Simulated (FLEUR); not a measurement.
System: diamond-type C, space group Fd-3m, 2 atoms in the primitive cell. The cell is scaled uniformly. Level of theory: LDA, all-electron, no spin polarisation, no spin-orbit coupling, 13×13×13 k mesh, Fermi-Dirac smearing of 0.05 eV; code FLEUR MaX-R8.1 (later development tree).

At a = 3.567 Å the lowest conduction level lies 5.55 eV (Γ) above the valence top at Γ.

### How does this level move from a = 3.494 Å to a = 3.637 Å?

Γ falls by 0.34 eV. A straight line against ln V has a slope of −2.8 eV at Γ.

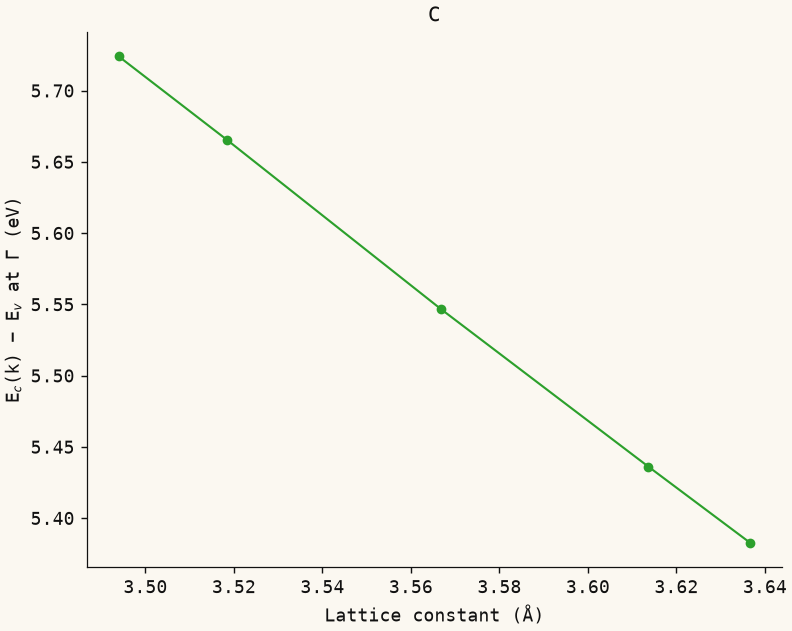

Lowest conduction level at Γ, counted from the valence-band top at Γ.

```
       cell  Γ (eV)
a = 3.494 Å    5.72
a = 3.519 Å    5.67
a = 3.567 Å    5.55
a = 3.614 Å    5.44
a = 3.637 Å    5.38
```

The smallest gap over all k points computed is 4.26, 4.21, 4.11, 4.02 and 3.97 eV in turn; it lies up to 1.46 eV under the lowest value plotted. LDA, GGA and most meta-GGA functionals understate gaps. Diamond is metastable; the stable form of carbon is graphite. A mesh with an odd division misses points of the zone boundary, where a smaller gap can lie.

Cost: 5 timed runs behind this (LDA equation of state; inputs of 2 atoms) took 9 to 11 s of wall time each (median 10 s), on one thread of Arm Neoverse V1. Launch command: `inpgen -f crystal.txt -profile fastHighL; fleur_MPI`. The hosts were shared, so the times are rough.
